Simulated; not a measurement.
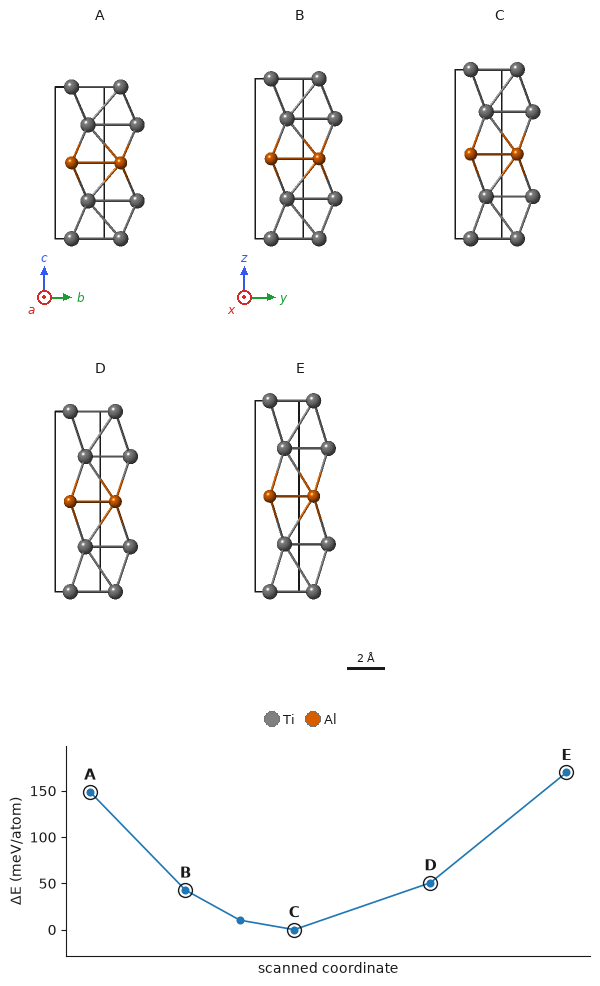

A scan of a crystal of Ti$_{3}$Al (P-6m2) along one coordinate. x, y and z are the Cartesian axes of the input. Style: ball-and-stick. Shown: the cell of the calculation, repeated 1 × 1 × 1 with one cell outlined, repeated 2 × 2 × 1 with one cell outlined, along the a axis.

All numbers below come from DFT r2SCAN, scalar-relativistic, plane waves, PAW. (plane-wave cutoff 500 eV; k-point mesh 24 × 24 × 6; occupations gaussian; smearing width 0.15 eV; no spin polarisation). Energies (free energies at the smearing named) are counted from the relaxed crystal.

### Which coordinate changes from frame to frame?

The ratio of the cell's length along z to its lengths across, counted as 1 for the reference, is changed at fixed volume (a c/a path), with the atoms kept at their fractional coordinates. In the frames the relative ratio is 0.85 (A), 0.92 (B), 1.00 (C), 1.10 (D), 1.20 (E). Of the computed points the lowest is at the relative ratio 1.00, 0.0 meV/atom. The distortion keeps the space group P-6m2. At the relative ratio 1.20 the cell of the drawing goes a 2.921 → 2.749 Å, b 2.921 → 2.749 Å, c 9.201 → 10.390 Å.

Time and hardware: 6 of the runs behind this (r2SCAN single point; inputs of 4 atoms) took 1.9 to 2.9 min of wall time each (median 2.5 min), on one thread of Intel Xeon at 2.5 GHz (Skylake/Cascade Lake). The hosts were shared, so the times are rough. The program was a development build.
